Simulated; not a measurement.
## Run report: Ga₂₃SnAs₂₄ (charge +1), single-point calculation (part 2 of 2)

Continued. System: Ga₂₃SnAs₂₄ (defect cell, 48 atoms in the cell, total charge +1). Method: DFT PBE, scalar-relativistic, plane waves, PAW, spin-polarised; cutoff 420 eV, 2×2×2 k-mesh, Gaussian smearing of 0.05 eV, collinear spins. The structure derives from a Materials Project entry.

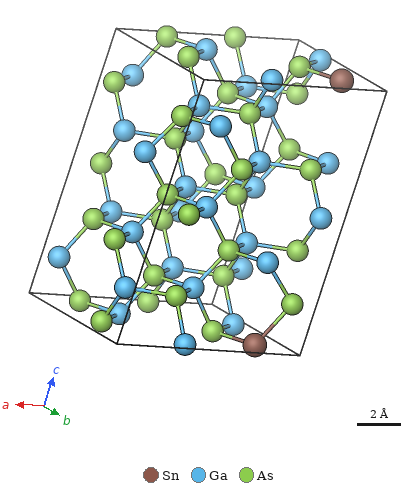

Fig. 1: The structure (ball-and-stick view of the cell of the calculation, seen at an oblique angle).

**Log, continued**
```
--- Forces (eV/Å), atoms counted from 1 ---
  atom   1  Sn     0.00000981     0.00098370     0.04744183
  atom   2  Ga     0.03404528    -0.02026033     0.09557525
  atom   3  Ga    -0.05878816     0.00670558     0.05454336
  atom   4  Ga     0.03349249     0.06833718     0.06288501
  atom   5  Ga     0.01405642     0.00579317     0.06382444
  atom   6  Ga     0.08142951     0.00567071     0.09042966
  atom   7  Ga    -0.02790984    -0.01373429     0.05879331
  atom   8  Ga    -0.00354135     0.02847288     0.05544802
  atom   9  Ga    -0.00199720    -0.01652949     0.06464865
  atom  10  Ga     0.03622684    -0.07970359     0.09230433
  atom  11  Ga    -0.04564321    -0.07296409     0.06765426
  atom  12  Ga    -0.04147959     0.04754402     0.05441907
  atom  13  Ga    -0.07442964     0.04196342    -0.09790847
  atom  14  Ga     0.06121894    -0.03117608     0.06605404
  atom  15  Ga     0.01332807    -0.08941176    -0.09409528
  atom  16  Ga     0.04768069     0.06878747    -0.01847634
  atom  17  Ga    -0.03184053     0.02708499    -0.03964695
  atom  18  Ga     0.01190581    -0.00800666     0.04125379
  atom  19  Ga     0.00224648    -0.03910288    -0.02492233
  atom  20  Ga     0.03781396     0.02294353    -0.02500214
  atom  21  Ga    -0.03926733     0.01200879    -0.03661793
  atom  22  Ga     0.01528743    -0.00643617     0.04466335
  atom  23  Ga    -0.02402065    -0.06471278    -0.02582736
  atom  24  Ga     0.08235296     0.03779904    -0.08274551
  atom  25  As    -0.02565513    -0.00494784    -0.19083285
  atom  26  As     0.01265028    -0.00562762    -0.04703896
  atom  27  As    -0.00636942    -0.00247609     0.00548590
  atom  28  As    -0.01525756     0.02255084    -0.00249400
  atom  29  As    -0.01274572     0.01097228    -0.04155729
  atom  30  As     0.00844185    -0.01217191    -0.01182631
  atom  31  As    -0.01727593    -0.00225305    -0.01698966
  atom  32  As    -0.00636960     0.01718822    -0.01509593
  atom  33  As    -0.01659135     0.00477670    -0.04272658
  atom  34  As     0.01036718    -0.00470108    -0.01242841
  atom  35  As    -0.02583676     0.00072010    -0.00654303
  atom  36  As    -0.00468956     0.00792534     0.00687491
  atom  37  As    -0.23534579     0.14977891     0.08723966
  atom  38  As    -0.04164613     0.02254223    -0.07902720
  atom  39  As     0.00165118    -0.24975501     0.06990924
  atom  40  As     0.02944397    -0.04072913    -0.05653345
  atom  41  As    -0.02481274     0.01444896    -0.00715674
  atom  42  As    -0.01848784     0.00066501    -0.04069540
  atom  43  As     0.01277270    -0.01367847    -0.03099382
  atom  44  As     0.01800874    -0.00261146    -0.02793920
  atom  45  As    -0.02268591     0.01402130    -0.00865666
  atom  46  As    -0.00903172     0.01876359    -0.04271566
  atom  47  As     0.04810463    -0.00543393    -0.05326330
  atom  48  As     0.21918328     0.12797583     0.05030250
  max |Σ_I F_I| component: 6.16e-6 eV/Å
--- Band table (eV; the first three rows and the last of 16) ---
  k-point 0 ↑: bands = ["-27.1850", "-27.1698", "-27.1695", "-27.1648", "-27.1638", "-27.1611", "-27.1488", "-27.1484", "-27.1453", "-27.1451", ... 194 levels left out ..., "-6.4748", "-6.4725", "-6.4722", "-6.4690", "-6.4679", "-6.4657", "-6.4653", "-6.4645", "-6.4623", "-6.4613", "-6.4581", "-6.4570", "-6.4550", "-6.4540", "-6.4529", "-6.4488", "-6.4292", "-6.4288", "-6.4280", "-6.4274", "-6.4222", "-6.4222", "-6.4204", "-6.4197", "-6.4196", "-6.4192", "-6.4171", "-6.4164", "-6.4150",
      "-6.4136", "-6.4124", "-6.4116", "-6.4039", "-6.4037", "-6.4026", "-6.4022", "-4.5194", "-3.7014", "-3.7010", "-3.2219", "-3.1614", "-3.1215", "-3.1180", "-3.0787", "-3.0497", "-3.0319", "-3.0242", "-2.7950", "-2.7695", "-2.4625", "-2.4220", "-2.3978", "-2.3792", "-2.2473", "-2.2352", "-2.2224", "-2.1895", "-2.1626", "-2.1552", "-1.9909", "1.0289", "1.4569", "1.5625", "1.5850", "1.5932", "1.5992", "1.7323", "1.7436", "1.9407",
      "1.9791", "2.0318", "2.0370", "2.4361", "2.7709", "2.9195", "2.9468", "2.9534", "2.9587", "2.9761", "2.9941", "3.0021", "3.7470", "3.7486", "4.1718", "4.2663", "4.3200", "4.3432", "4.3607", "5.1697", "5.2219", "5.2283", "5.2284", "5.3985", "5.4389", "5.4717", "5.5013", "5.5749", "5.8192", "5.8420", "5.8483", "5.9151", "5.9335", "5.9358", "5.9397", "5.9545", "5.9627", "6.0555", "6.0689", "6.0754",
      "6.0935", "6.1021", "6.1088", "6.1331", "6.1340", "6.1595", "6.1601", "6.1867", "6.1949", "6.2179", "6.2180", "6.2502", "6.2518", "6.9721", "7.0255", "7.0332", "7.0540", "7.0785", "7.0876", "7.1209", "8.1170", "8.2999", "8.3020", "8.7276", "8.9663", "9.3852", "9.5714", "9.5948", "9.6391", "9.6595", "10.4934", "10.5005", "10.5326", "10.8126", "10.9791", "11.0692", "11.0840", "11.1380", "11.1453", "11.1559",
      "11.1689", "11.2006", "11.2044", "11.2218", "11.2229", "11.2562", "11.2663", "11.2924", "11.3134", "11.6903", "11.7453", "11.9313", "11.9384", "12.0019", "12.0909", "12.1729", "12.2487", "12.2604", "12.2660", "12.2972", "12.3497", "12.3527", "12.3541", "12.3634", "12.4115", "12.8482", "12.8889", "13.0666", "13.0695", "13.0714", "13.2551", "13.3345", "13.4167", "13.4562", "13.4589", "13.4920", "13.5092", "13.5228", "13.5658", "13.6064",
      "13.6608", "13.6984", "13.8406", "13.8612", "13.9047", "14.3492", "14.5198", "14.5396", "14.5627", "14.5925", "14.6167"]
  k-point 1 ↑: bands = ["-27.1850", "-27.1698", "-27.1695", "-27.1648", "-27.1638", "-27.1611", "-27.1488", "-27.1484", "-27.1453", "-27.1451", ... 194 levels left out ..., "-6.4746", "-6.4729", "-6.4717", "-6.4701", "-6.4682", "-6.4660", "-6.4654", "-6.4647", "-6.4620", "-6.4607", "-6.4579", "-6.4574", "-6.4552", "-6.4538", "-6.4528", "-6.4487", "-6.4291", "-6.4288", "-6.4278", "-6.4276", "-6.4223", "-6.4223", "-6.4202", "-6.4199", "-6.4197", "-6.4191", "-6.4170", "-6.4162", "-6.4151",
      "-6.4136", "-6.4125", "-6.4117", "-6.4040", "-6.4037", "-6.4027", "-6.4021", "-4.3426", "-4.2581", "-3.3483", "-3.2805", "-3.2509", "-3.2257", "-2.9223", "-2.8872", "-2.7761", "-2.7728", "-2.7088", "-2.6802", "-2.6728", "-2.6323", "-2.6217", "-2.6139", "-2.6112", "-2.6032", "-2.5851", "-2.5603", "-2.0336", "-1.9684", "-1.9356", "-1.9345", "1.1012", "1.5705", "1.5945", "1.6129", "1.6804", "1.7289", "1.9005", "2.0500", "2.0786",
      "2.0824", "2.1342", "2.1368", "2.1527", "2.1575", "2.3650", "2.4282", "2.8061", "2.8551", "3.1497", "3.2170", "3.2412", "3.2580", "4.1123", "4.1563", "4.2697", "4.3147", "4.4637", "4.4902", "4.8701", "4.9450", "5.5335", "5.5936", "5.6619", "5.6955", "5.7121", "5.7700", "5.7848", "5.7976", "5.7995", "5.8077", "5.8187", "5.8274", "5.8284", "5.8680", "5.8856", "5.9022", "5.9560", "5.9759", "6.0764",
      "6.1022", "6.1242", "6.1622", "6.1964", "6.2158", "6.2508", "6.2518", "6.2582", "6.2640", "6.2720", "6.2744", "6.2760", "6.3011", "6.6227", "6.6877", "6.7554", "6.7806", "6.8052", "6.8082", "7.7961", "7.8929", "7.9005", "7.9978", "9.6326", "10.0530", "10.0759", "10.1326", "10.1384", "10.1487", "10.1719", "10.1766", "10.2013", "10.2302", "10.2388", "10.3186", "10.3576", "10.3873", "10.4092", "10.4283", "10.9360",
      "10.9539", "11.1012", "11.1146", "11.1241", "11.3757", "11.4421", "11.4443", "11.6195", "11.6560", "11.7203", "11.8007", "11.8121", "11.8190", "11.8340", "11.8437", "11.8518", "12.0182", "12.0781", "12.1229", "12.2108", "12.3237", "12.4028", "12.4038", "12.4486", "12.4644", "12.5681", "12.6030", "12.6407", "12.7008", "13.0954", "13.1384", "13.4075", "13.5527", "13.6155", "13.6399", "14.0654", "14.0855", "14.1272", "14.1940", "14.2220",
      "14.2839", "14.2959", "14.2969", "14.3301", "14.4553", "14.4676", "14.4768", "14.5004", "14.5017", "14.5335", "14.5557"]
  k-point 2 ↑: bands = ["-27.1850", "-27.1698", "-27.1695", "-27.1648", "-27.1638", "-27.1611", "-27.1488", "-27.1484", "-27.1454", "-27.1451", ... 194 levels left out ..., "-6.4755", "-6.4726", "-6.4717", "-6.4704", "-6.4692", "-6.4686", "-6.4642", "-6.4640", "-6.4620", "-6.4617", "-6.4561", "-6.4560", "-6.4549", "-6.4548", "-6.4509", "-6.4508", "-6.4286", "-6.4284", "-6.4282", "-6.4279", "-6.4220", "-6.4219", "-6.4210", "-6.4210", "-6.4189", "-6.4189", "-6.4168", "-6.4167", "-6.4146",
      "-6.4144", "-6.4119", "-6.4118", "-6.4035", "-6.4034", "-6.4027", "-6.4027", "-4.1541", "-4.1090", "-3.7325", "-3.7184", "-3.1209", "-3.0929", "-3.0665", "-3.0204", "-2.9901", "-2.9480", "-2.7679", "-2.7429", "-2.6714", "-2.6467", "-2.5295", "-2.5138", "-2.2679", "-2.2357", "-2.2305", "-2.1899", "-2.0893", "-2.0829", "-2.0676", "-2.0562", "1.0350", "1.4986", "1.5297", "1.6121", "1.6630", "1.6739", "1.6901", "1.6973", "1.9916",
      "2.0709", "2.1764", "2.2508", "2.3510", "2.3900", "2.4301", "2.4769", "2.7194", "2.7585", "2.7861", "2.7945", "4.1790", "4.2121", "4.4132", "4.4409", "4.4855", "4.5023", "4.6091", "4.6310", "4.6686", "4.6790", "4.7720", "4.8163", "5.0806", "5.1120", "5.3780", "5.3851", "5.4561", "5.4746", "5.5243", "5.5588", "5.5988", "5.6181", "5.6271", "5.6495", "5.7185", "5.7805", "5.7901", "5.8288", "6.2497",
      "6.3014", "6.3206", "6.3440", "6.4720", "6.5162", "6.5301", "6.5434", "6.5677", "6.5908", "6.7149", "6.7358", "6.7497", "6.7662", "6.7766", "6.7913", "7.0588", "7.0789", "7.2884", "7.3410", "7.3962", "7.4125", "7.6671", "7.7126", "9.6990", "9.7603", "9.8155", "9.8524", "9.8735", "9.9060", "9.9985", "10.4368", "10.4851", "10.5225", "10.5601", "10.5869", "10.5954", "10.6168", "10.6255", "10.6887", "10.7459",
      "10.7628", "10.7786", "10.8151", "11.2360", "11.3165", "11.5238", "11.5761", "11.7023", "11.7691", "11.8298", "11.8801", "11.9016", "11.9294", "11.9561", "11.9852", "12.0531", "12.0727", "12.2286", "12.2894", "12.3900", "12.4792", "12.5116", "12.5820", "12.6602", "12.6667", "12.7477", "12.7623", "12.8483", "12.8555", "12.9891", "13.0716", "13.0862", "13.1610", "13.2088", "13.2483", "13.2563", "13.3671", "13.3843", "13.3860", "13.4240",
      "13.4442", "13.4557", "13.4767", "13.4878", "13.5067", "14.0482", "14.1635", "14.2449", "14.2650", "14.3017", "14.3057"]
  k-point 7 ↓: bands = ["-27.1850", "-27.1698", "-27.1695", "-27.1648", "-27.1638", "-27.1611", "-27.1488", "-27.1484", "-27.1454", "-27.1451", ... 194 levels left out ..., "-6.4755", "-6.4741", "-6.4718", "-6.4706", "-6.4686", "-6.4680", "-6.4668", "-6.4665", "-6.4636", "-6.4603", "-6.4577", "-6.4554", "-6.4528", "-6.4522", "-6.4520", "-6.4511", "-6.4297", "-6.4287", "-6.4281", "-6.4274", "-6.4233", "-6.4211", "-6.4210", "-6.4200", "-6.4185", "-6.4184", "-6.4180", "-6.4162", "-6.4151",
      "-6.4145", "-6.4135", "-6.4099", "-6.4049", "-6.4046", "-6.4018", "-6.4012", "-3.8948", "-3.8068", "-3.7472", "-3.7143", "-3.6792", "-3.6369", "-3.1451", "-3.1176", "-3.0721", "-3.0528", "-2.7975", "-2.7920", "-2.4694", "-2.3995", "-2.2480", "-2.2422", "-2.2226", "-2.1559", "-2.1522", "-2.1495", "-2.1365", "-2.1288", "-1.9902", "-1.9886", "0.9493", "1.4267", "1.4819", "1.5359", "1.5480", "1.5910", "1.5989", "1.6291", "1.7013",
      "1.7263", "1.7726", "1.7825", "2.3976", "2.4734", "2.8605", "2.9501", "2.9723", "2.9735", "3.9913", "4.0526", "4.1446", "4.1593", "4.2156", "4.2895", "4.3147", "4.3176", "4.3351", "4.3355", "4.3771", "4.3836", "4.4176", "4.4207", "4.4789", "4.4801", "5.3824", "5.4502", "5.4577", "5.5392", "5.5938", "5.6011", "5.7974", "5.8700", "5.9239", "5.9244", "5.9499", "5.9607", "6.0659", "6.0891", "6.0935",
      "6.1266", "6.1479", "6.1652", "6.1745", "6.2286", "6.5502", "6.5515", "6.5532", "6.5559", "6.9052", "6.9787", "6.9811", "7.0191", "7.0621", "7.1045", "7.1065", "7.1116", "7.1322", "7.1333", "7.5669", "7.5727", "7.6092", "7.6138", "9.3132", "9.5810", "9.6318", "9.6596", "9.7134", "9.7402", "10.1683", "10.3565", "10.3777", "10.3798", "10.5261", "10.6307", "10.9299", "11.0480", "11.0722", "11.0854", "11.1443",
      "11.1567", "11.1668", "11.1831", "11.2086", "11.2153", "11.2552", "11.2676", "11.2824", "11.3516", "11.7056", "11.8746", "11.9544", "12.0225", "12.0729", "12.0987", "12.1290", "12.2712", "12.3073", "12.3210", "12.3357", "12.3675", "12.3844", "12.3925", "12.5376", "12.5759", "12.6419", "12.6529", "12.8522", "12.8534", "13.0035", "13.0292", "13.0960", "13.1000", "13.2048", "13.3589", "13.4260", "13.4659", "13.4759", "13.5060", "13.5293",
      "13.5560", "13.7435", "13.8161", "13.8448", "13.8687", "13.8728", "13.9684", "14.0559", "14.1475", "14.3186", "14.3654"]
--- Löwdin populations: 48 sites ---
  site symbol       q [e]    m [muB]
     0     Sn     13.4649     0.0000
     1     Ga     12.9194    -0.0000
     2     Ga     12.9291     0.0000
     3     Ga     12.9294     0.0000
     4     Ga     12.9227     0.0000
     5     Ga     12.9289     0.0000
     6     Ga     12.9215    -0.0000
     7     Ga     12.9216    -0.0000
     8     Ga     12.9227     0.0000
     9     Ga     12.9290     0.0000
    10     Ga     12.9294     0.0000
    11     Ga     12.9291     0.0000
    12     Ga     12.9290     0.0000
    13     Ga     12.9260     0.0000
    14     Ga     12.9280     0.0000
    15     Ga     12.9273     0.0000
    16     Ga     12.9232    -0.0000
    17     Ga     12.9212    -0.0000
    18     Ga     12.9228    -0.0000
    19     Ga     12.9228    -0.0000
    20     Ga     12.9232    -0.0000
    21     Ga     12.9212    -0.0000
    22     Ga     12.9272     0.0000
    23     Ga     12.9279     0.0000
    24     As     15.0429    -0.0000
    25     As     15.0102    -0.0000
    26     As     15.0034     0.0000
    27     As     15.0034     0.0000
    28     As     15.0027     0.0000
    29     As     15.0048    -0.0000
    30     As     15.0033    -0.0000
    31     As     15.0033    -0.0000
    32     As     15.0027     0.0000
    33     As     15.0048    -0.0000
    34     As     15.0034     0.0000
    35     As     15.0034     0.0000
    36     As     15.0384    -0.0000
    37     As     15.0039     0.0000
    38     As     15.0394    -0.0000
    39     As     15.0022     0.0000
    40     As     15.0018     0.0000
    41     As     15.0033     0.0000
    42     As     15.0021     0.0000
    43     As     15.0021     0.0000
    44     As     15.0018     0.0000
    45     As     15.0033     0.0000
    46     As     15.0021     0.0000
    47     As     15.0395    -0.0000
  spilling = 0.001524 (of n_electrons = 672.000000)
--- Bader charges: 48 sites ---
  site symbol  charge [e]  shift [e]    m [muB]
     0     Sn      0.7756     0.0017     0.0000
     1     Ga      0.7062     0.0005     0.0000
     2     Ga      0.7057     0.0008     0.0000
     3     Ga      0.7055     0.0008     0.0000
     4     Ga      0.7065     0.0007     0.0000
     5     Ga      0.7048     0.0007     0.0000
     6     Ga      0.7084     0.0007     0.0000
     7     Ga      0.7085     0.0007     0.0000
     8     Ga      0.7065     0.0007     0.0000
     9     Ga      0.7048     0.0007     0.0000
    10     Ga      0.7055     0.0008     0.0000
    11     Ga      0.7058     0.0008     0.0000
    12     Ga      0.7060     0.0007     0.0000
    13     Ga      0.7076     0.0006     0.0000
    14     Ga      0.7058     0.0007     0.0000
    15     Ga      0.7061     0.0006     0.0000
    16     Ga      0.7076     0.0006     0.0000
    17     Ga      0.7086     0.0006     0.0000
    18     Ga      0.7071     0.0006     0.0000
    19     Ga      0.7071     0.0006     0.0000
    20     Ga      0.7076     0.0006     0.0000
    21     Ga      0.7086     0.0006     0.0000
    22     Ga      0.7060     0.0006     0.0000
    23     Ga      0.7058     0.0007     0.0000
    24     As     -0.6516     0.0001     0.0000
    25     As     -0.6770     0.0004     0.0000
    26     As     -0.6713     0.0007     0.0000
    27     As     -0.6714     0.0007     0.0000
    28     As     -0.6715     0.0007     0.0000
    29     As     -0.6726     0.0006     0.0000
    30     As     -0.6722     0.0006     0.0000
    31     As     -0.6721     0.0006     0.0000
    32     As     -0.6714     0.0007     0.0000
    33     As     -0.6726     0.0006     0.0000
    34     As     -0.6714     0.0007     0.0000
    35     As     -0.6714     0.0007     0.0000
    36     As     -0.6453     0.0001     0.0000
    37     As     -0.6708     0.0006     0.0000
    38     As     -0.6465     0.0001     0.0000
    39     As     -0.6711     0.0007     0.0000
    40     As     -0.6717     0.0007     0.0000
    41     As     -0.6711     0.0006     0.0000
    42     As     -0.6720     0.0007     0.0000
    43     As     -0.6720     0.0007     0.0000
    44     As     -0.6717     0.0007     0.0000
    45     As     -0.6711     0.0006     0.0000
    46     As     -0.6711     0.0007     0.0000
    47     As     -0.6466     0.0001     0.0000
  estimated error of the sums over rays = 4.6e-4 e
```

**Key numbers**

| quantity | value |
| --- | --- |
| outcome | converged |
| electrons treated | 672 |
| free energy | −209604.4321 eV |
| Fermi energy | 8.516 eV |
| gap on the k-point mesh | 0.43 eV |
| net moment of the cell | 0.00 μB |
| integrated absolute moment | 0.00 μB |
| largest force (length of the vector) | 0.292 eV/Å |
| hardware | 8 threads of Intel Xeon @ 2.50GHz (Skylake/Cascade Lake), 32 GiB of memory available, shared host |
| wall time | 4.6 min (CPU time 35 min) |
| peak memory | 12 GiB |

**Remarks**

Notes on the run: starting moments were lost or changed.
